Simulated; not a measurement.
## Run report: Mo$_{5}$Si, geometry relaxation (part 2 of 2)

Mo$_{5}$Si (slab, 6 atoms in the cell); DFT LDA, scalar-relativistic, plane waves, PAW, no spin polarisation; cutoff 420 eV, 9×9×1 k-mesh, Gaussian smearing of 0.1 eV. The structure derives from an entry of the Crystallography Open Database. The input holds or restrains some coordinates.

Geometry of the input (Å; fractional positions):
```
3.1113  0.0000  0.0000
0.0000  3.1113  0.0000
0.0000  0.0000  25.2226
Mo 0.5000  0.5000  0.3370
Mo 0.0000  0.0000  0.3987
Mo 0.5000  0.5000  0.4588
Mo 0.0000  0.0000  0.5229
Mo 0.5000  0.5000  0.5771
Si 0.5000  0.5000  0.6826
```

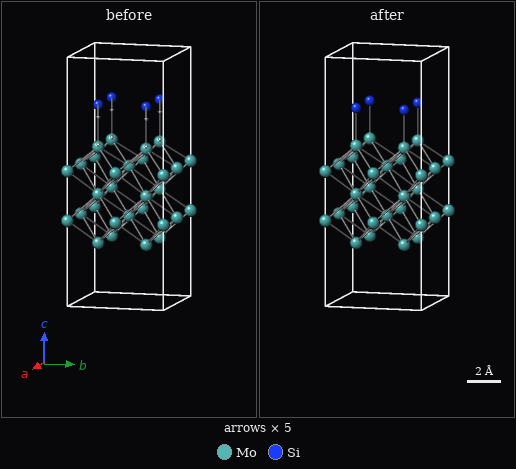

Figure 1. Before (left) and after (right) the restrained relaxation, at one scale (ball-and-stick view of the 2 × 2 repeat of the cell, with the vacuum cut short, seen slightly off an axis). The white arrows give the displacements, magnified 5 times. The energy falls by 38.6 meV per atom in 4 geometry steps. The largest force component left free by the constraints goes from 1.9 to 0.0023 eV/Å. Si6 moves most: 0.20 Å. By element the largest moves are Si 0.20 Å, Mo 0.07 Å. The cell stays as it was. Among the contacts that change: Mo5–Si6 2.660 → 2.393 Å, Mo4–Mo5 2.591 → 2.633 Å, Mo3–Mo4 2.730 → 2.722 Å. Among the angles that change: Mo4–Mo5–Mo4 116.2° → 113.3°. (Atoms are counted from 1 in the order of the input.)

```
WARN: The output density's exchange-correlation potential varies sharply where the density is thin. Do not read a vacuum level from v_tot or v_xc, or from such a field of the output density. On a cell that repeats whose density bears no net charge and no dipole along the vacuum's axis use v_es (v_loc + v_h of the components); under efield.dipole_correction with no amplitude use v_es + v_field, which holds any external_charges[].barrier, or the levels of the report's work_function block, which leave it out; under a non-zero efield.amplitude the vacuum is tilted and has no level; on a cell that repeats and bears such a dipole with no correction it is tilted too, and efield.dipole_correction with no amplitude gives each side of its ramp a level where efield: is served; in a cell that repeats whose density bears a net charge (total_charge, or a fill off its count) it is curved and has none; of a slab under crystal.periodic whose density bears no net charge use v_es, which has a level on each side, short of where the two are joined; of another it falls or rises all the way out and has none; of a slab beside external_charges read slab_vacuum_level instead, which it has where they leave it neutral. The grid or the basis barely resolves most such structure, and the values can differ between equally converged runs; as a rule a tighter scf.convergence.dr2_threshold does not remove it. Where the density itself ripples (under the LDA too) a higher basis.ecutwfc lessens it. The files hold the spikes' plane waves up to the density's cutoff. Files: v_tot_of_output_density and the like, and their columns of v_z.tsv (output.write_potential); v_xc_of_output_density and the like, and their columns of v_comp_z.tsv (output.write_potential_components). Measured: with its Gaussian average of σ = 0.25 Å subtracted twice, the exchange-correlation potential is over 0.1 eV at 56 of the grid points where the equally averaged density (valence and model cores) is under 1e-3 e/Å³, and 0.208 eV at the most among them, at an averaged density of 1.1e-7 e/Å³. The input density's (outcome.potential() and, of a run that writes arrays, v_tot and v_xc) is over 0.1 eV, so measured, at 56 points of its own thin density, 0.203 eV at the most. See output.write_potential in the manual, Limitations
SCF converged after 6 iterations
Free energy (F): -24817.804704 eV
Harris-Foulkes:  -24817.804704 eV  (|F-HF|=5.29e-9)
Internal energy: -24817.769816 eV  (E = F + TS)
E sigma→0 (E₀):  -24817.787260 eV
Entropy (-TS):   -0.034888 eV (-5.815 meV/atom)
Fermi energy:    4.290805 eV
Dipole field:    D = -0.035118 V/Å  (p = -0.047387 e·Å, saw-weighted, corrected)
Work function:   Φ+ = 5.2204 eV   Φ− = 4.3346 eV
Levels:          The Fermi level and band energies are counted from a zero that moves with the ramp; work functions are not
--- Per-component energies (eV) ---
  E_band       = -1424.896719
  E_kinetic    = 2241.683257
  E_local      = -98771.442208  (includes V_loc(G=0)·N_el)
  E_nonlocal   = 769.896375
  E_hartree    = 48130.916567
  E_xc         = -961.523297
  E_vxc        = -1183.322145  (∫ρ·V_xc dr)
  E_paw        = -15933.523842  (= ΣΔE_a)
  E_vpaw       = -741.000473  (= ΣTr[D̂ρ^β])
  E_aug_tail   = 0.000166  (compensation charges beyond the density's cutoff)
  E_efield     = 0.000832  (sawtooth field / dipole correction)
  E_vefield    = -2.543554  (∫n·V_field dr)
  E_ewald      = 39703.773923
  E_core_change = 2.448412  (= ΣΔE_core)
  E_smearing   = -0.034888  (= −TS)
  E_closure    = -0.000000  (closes the sum)
  Σ components = -24817.804704   (vs F -24817.804704, Δ=0.00e0)
--- Forces (eV/Å), atoms counted from 1 ---
  atom   1  Mo     0.00000000     0.00000000     1.31534035
  atom   2  Mo    -0.00000000     0.00000000    -1.31250504
  atom   3  Mo     0.00000000     0.00000000    -0.00075978
  atom   4  Mo     0.00000000     0.00000000    -0.00079800
  atom   5  Mo     0.00000000     0.00000000    -0.00229598
  atom   6  Si     0.00000000     0.00000000     0.00105780
  max |Σ_I F_I| component: 3.93e-5 eV/Å
--- Band table (eV; the first three rows and the last of 15) ---
  k-point 0: bands = ["-56.7555", "-56.5031", "-56.3251", "-56.2639", "-55.9449", "-31.0818", "-30.9994", "-30.9994", "-30.8565", "-30.6233", "-30.6233", "-30.6046", "-30.3868", "-30.3868", "-30.2674", "-30.0798", "-30.0798", "-29.9436", "-29.7848", "-29.7848", "-4.1507", "-2.2386", "-0.9942", "-0.7399", "-0.5794", "0.1551", "0.6190", "0.9230", "1.8985", "2.6456", "3.0106", "3.0106", "3.2320", "3.4730", "3.4730", "4.0248", "4.1949", "4.1968", "4.2287", "4.2287", "5.5715", "5.6414", "5.6970", "5.6970", "6.4497"]
  k-point 1: bands = ["-56.7417", "-56.4968", "-56.3188", "-56.2704", "-55.9514", "-31.1205", "-31.0896", "-30.9709", "-30.8140", "-30.7106", "-30.6044", "-30.5286", "-30.4808", "-30.3819", "-30.1850", "-30.1293", "-30.0987", "-29.9189", "-29.8063", "-29.8022", "-3.9892", "-1.9890", "-0.8064", "-0.5516", "-0.4513", "0.2660", "0.7429", "0.9361", "1.9611", "2.6152", "2.7181", "2.7320", "2.9573", "3.5944", "3.6128", "3.7220", "3.8960", "4.2931", "4.8379", "4.8648", "4.9813", "5.3011", "5.8218", "6.2730", "6.5071"]
  k-point 2: bands = ["-56.7041", "-56.4808", "-56.3095", "-56.2807", "-55.9695", "-31.2522", "-31.2047", "-30.8904", "-30.8281", "-30.7920", "-30.5544", "-30.5478", "-30.5048", "-30.3669", "-30.1919", "-30.1537", "-30.1173", "-29.8957", "-29.8666", "-29.8249", "-3.5251", "-1.3405", "-0.4721", "-0.3511", "0.0865", "0.4518", "0.5793", "1.5202", "2.0584", "2.1497", "2.6156", "2.6995", "3.1729", "3.2122", "3.4193", "3.4804", "3.8699", "4.7968", "4.8146", "5.0920", "5.2246", "5.3087", "5.4189", "5.7866", "6.4444"]
  k-point 14: bands = ["-56.5858", "-56.4221", "-56.3435", "-56.2117", "-55.9945", "-31.4491", "-31.4330", "-31.0575", "-31.0033", "-30.7970", "-30.7600", "-30.6475", "-30.5396", "-30.4894", "-30.3793", "-30.1923", "-30.1804", "-30.1636", "-29.8628", "-29.8609", "-0.7992", "-0.3532", "-0.0193", "0.8373", "0.9498", "1.2117", "1.2811", "1.4228", "1.5269", "2.0512", "2.0552", "2.2562", "3.1028", "3.1153", "4.1531", "4.1955", "5.0462", "5.7621", "5.9079", "6.1423", "6.3249", "6.4001", "6.4522", "6.7677", "6.8301"]
--- Relaxed structure (5 steps of the walk, 5 accepted, 0 SCFs on fresh bases) ---
  F+E_penalty+E_count = -24817.80470385 eV   max|allowed force component| = 2.296e-3 eV/Å
  atoms:
    - { symbol: Mo, position: [0.5, 0.5, 0.33699869979999997] }
    - { symbol: Mo, position: [0.0, 0.0, 0.39867589699999995] }
    - { symbol: Mo, position: [0.5, 0.5, 0.45884665882325115] }
    - { symbol: Mo, position: [-6.190064295314943e-35, 0.0, 0.5223940654677646] }
    - { symbol: Mo, position: [0.5, 0.5, 0.579756988470203] }
    - { symbol: Si, position: [0.5, 0.5, 0.674617661331514] }
```

## Trajectory as extended XYZ (Å, eV, eV/Å), 5 frames, from step=1 to step=5
```
6
Lattice="3.1113 0.0000 0.0000 0.0000 3.1113 0.0000 0.0000 0.0000 25.2226" Properties=species:S:1:pos:R:3:forces:R:3 step=1 energy=-24817.57285
Mo    1.5557    1.5557    8.5000    0.0000   0.0000   1.2002
Mo    0.0000    0.0000   10.0557    0.0000   0.0000  -1.1802
Mo    1.5557    1.5557   11.5715    0.0000   0.0000  -0.0929
Mo    0.0000    0.0000   13.1880    0.0000   0.0000  -0.5165
Mo    1.5557    1.5557   14.5571    0.0000   0.0000   1.8559
Si    1.5557    1.5557   17.2171    0.0000   0.0000  -1.2670
6
Lattice="3.1113 0.0000 0.0000 0.0000 3.1113 0.0000 0.0000 0.0000 25.2226" Properties=species:S:1:pos:R:3:forces:R:3 step=2 energy=-24817.78998
Mo    1.5557    1.5557    8.5000    0.0000   0.0000   1.3114
Mo    0.0000    0.0000   10.0557    0.0000   0.0000  -1.2671
Mo    1.5557    1.5557   11.5693    0.0000   0.0000   0.2753
Mo    0.0000    0.0000   13.1971    0.0000   0.0000  -0.0207
Mo    1.5557    1.5557   14.6700    0.0000   0.0000  -0.6462
Si    1.5557    1.5557   17.0232    0.0000   0.0000   0.3486
6
Lattice="3.1113 0.0000 0.0000 0.0000 3.1113 0.0000 0.0000 0.0000 25.2226" Properties=species:S:1:pos:R:3:forces:R:3 step=3 energy=-24817.79929
Mo    1.5557    1.5557    8.5000    0.0000   0.0000   1.2839
Mo    0.0000    0.0000   10.0557    0.0000   0.0000  -1.4400
Mo    1.5557    1.5557   11.5683    0.0000   0.0000  -0.1798
Mo    0.0000    0.0000   13.1464    0.0000   0.0000   0.1392
Mo    1.5557    1.5557   14.5833    0.0000   0.0000   0.1754
Si    1.5557    1.5557   16.9760    0.0000   0.0000   0.0196
6
Lattice="3.1113 0.0000 0.0000 0.0000 3.1113 0.0000 0.0000 0.0000 25.2226" Properties=species:S:1:pos:R:3:forces:R:3 step=4 energy=-24817.80455
Mo    1.5557    1.5557    8.5000    0.0000   0.0000   1.3222
Mo    0.0000    0.0000   10.0557    0.0000   0.0000  -1.2962
Mo    1.5557    1.5557   11.5750    0.0000   0.0000  -0.0054
Mo    0.0000    0.0000   13.1788    0.0000   0.0000  -0.0092
Mo    1.5557    1.5557   14.6257    0.0000   0.0000   0.0343
Si    1.5557    1.5557   17.0235    0.0000   0.0000  -0.0454
6
Lattice="3.1113 0.0000 0.0000 0.0000 3.1113 0.0000 0.0000 0.0000 25.2226" Properties=species:S:1:pos:R:3:forces:R:3 step=5 energy=-24817.80470
Mo    1.5557    1.5557    8.5000    0.0000   0.0000   1.3153
Mo    0.0000    0.0000   10.0557    0.0000   0.0000  -1.3125
Mo    1.5557    1.5557   11.5733    0.0000   0.0000  -0.0008
Mo    0.0000    0.0000   13.1762    0.0000   0.0000  -0.0008
Mo    1.5557    1.5557   14.6230    0.0000   0.0000  -0.0023
Si    1.5557    1.5557   17.0156    0.0000   0.0000   0.0011
```

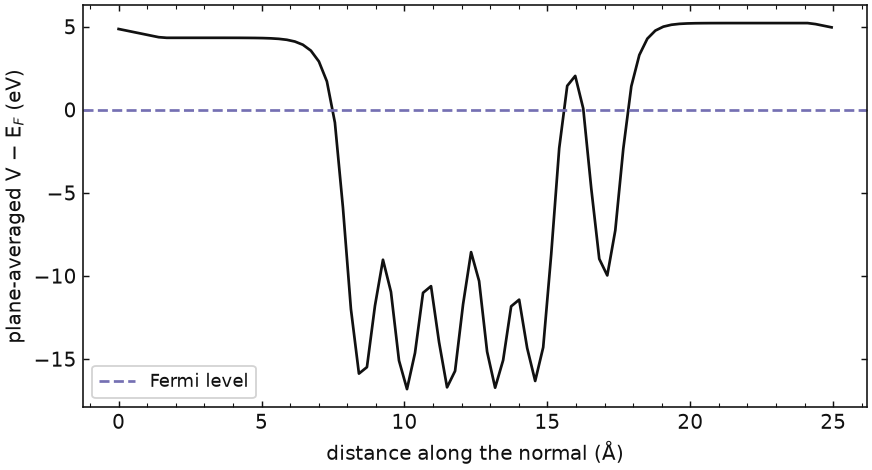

Figure 2. Plane average of the electrostatic potential energy of an electron across the cell, from the Fermi level. The vacuum level lies 5.22 eV above the Fermi level on the upper side and 4.33 eV on the lower.

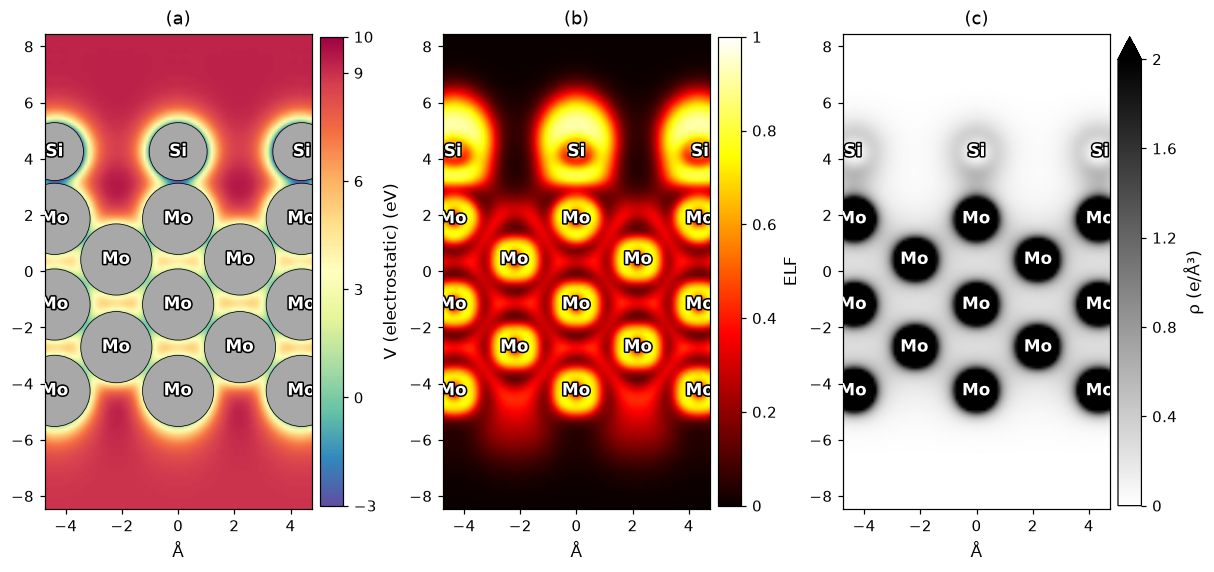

Figure 3. (a) electrostatic potential energy of an electron; (b) electron localisation function; (c) valence charge density (pseudo) on the (110) plane of the calculation cell, a cut from vacuum to vacuum. Grey discs, where drawn, cover atomic cores. Atoms in the plane: Mo and Si. Si–Mo (2.39 Å): the density is about 0.59 e/Å³ at the midpoint; the ELF is about 0.50 at the midpoint. Mo–Mo (2.63 Å): the density is about 0.45 e/Å³ at the midpoint; the ELF is about 0.35 at the midpoint; no localised pair between them. Mo–Mo (2.69 Å): ρ at the midpoint is about 0.41 e/Å³; the ELF is about 0.35 at the midpoint (no localised pair between them). The density dies away to nearly zero in the vacuum. The strong features right at Mo lie inside the PAW spheres (semicore, d or f shells) and say nothing about bonding. The plotted fields are those of the smooth pseudo-waves, so they aren't physical inside the PAW spheres.

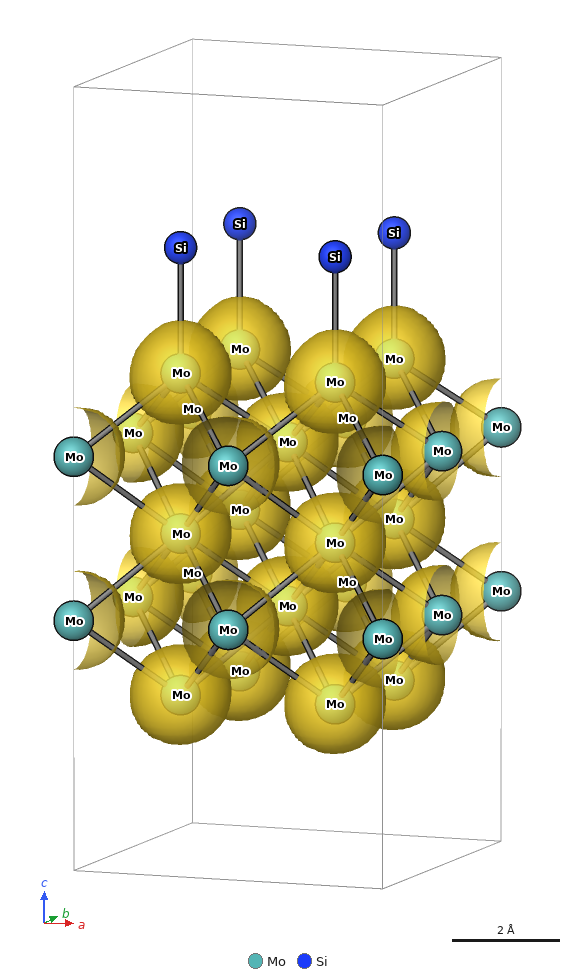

Figure 4. Isosurface of the valence charge density (pseudo) at 0.8 e/Å³ (yellow), seen slightly off an axis. Sticks mark near contacts. At this value the density breaks into separate islands; it holds about 65 % of the electrons treated as valence (semicore included). It is pinched off along the Si–Mo (2.39 Å), Mo–Mo (2.63 Å) and Mo–Mo (2.69 Å) contacts. On the grid the lowest density along these lines, outside the cores, is 0.57 e/Å³ (Si–Mo, 2.39 Å), 0.45 e/Å³ (Mo–Mo, 2.63 Å) and 0.41 e/Å³ (Mo–Mo, 2.69 Å).

## Key numbers

- outcome: converged under the restraints of the input
- electrons treated: 74
- free energy: −24817.8047 eV
- work function, top face: 5.22 eV
- work function, bottom face: 4.33 eV
- Fermi energy: 4.291 eV
- gap on the k-point mesh: none (metallic)
- final volume: 244.16 Å³
- work function (upper face): 5.22 eV
- largest force (length of the vector) at the end, held atoms and coordinates included: 1.315 eV/Å
- hardware: 1 thread of Arm Neoverse V2, 128 GiB of memory available, shared host
- wall time: 97 s
- peak memory: 0.44 GiB

## Notes

Warnings of the run: the exchange-correlation potential is rough where the density is thin.
